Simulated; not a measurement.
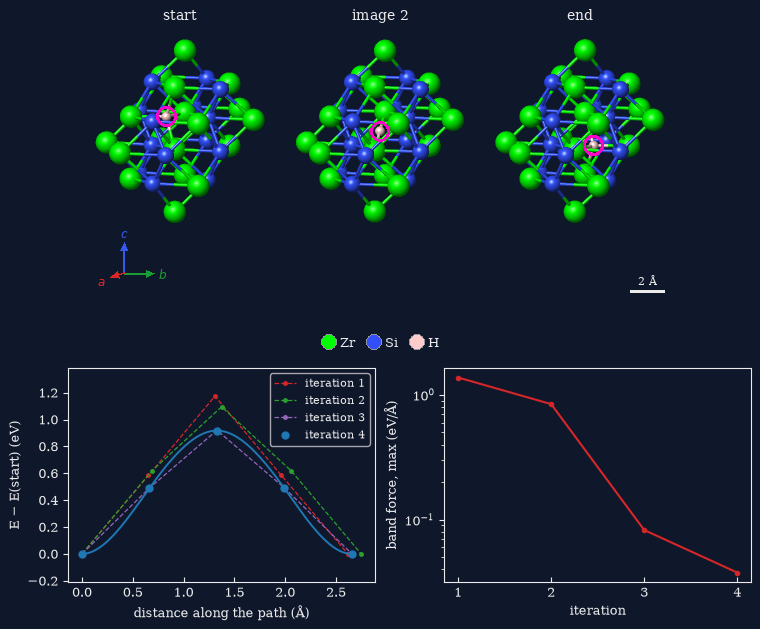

A search for the minimum-energy path of a defect cell of composition Zr₁₂Si₁₂H (25 atoms in the cell) by the nudged elastic band. Images are numbered from 0 (start) to 4 (end). The plot follows the band through its iterations. The picture is a ball-and-stick view of the atoms within 4.9 Å of the middle of the path, seen slightly off an axis. The moving atom is ringed, with any periodic copies. Bonds to atoms that aren't drawn are left out.

All numbers below come from DFT PBE, scalar-relativistic, plane waves, PAW. Set-up: plane-wave cutoff 420 eV; k-point mesh 3 × 3 × 3; Gaussian smearing 0.1 eV; 3 movable images; climbing image.

Question: How did the profile develop, and is the result final?

Answer: The run is converged, with reservations. The band converged in 4 iterations. The largest component of the band force went from 1.4 to 0.038 eV/Å. The climbing image converged on the top of the path. Its curvatures weren't checked. The first iteration put the highest image at 1.17 eV. The two ends have the same energy, and the highest point, image 2, lies 0.92 eV above the start.

Limits of the set-up: the periodic images lie only 7.5 Å apart, so the values are limited by the cell's size.

The run took 6.8 min on 4 threads of Arm Neoverse V2, on a shared host, peak memory 3.1 GiB.
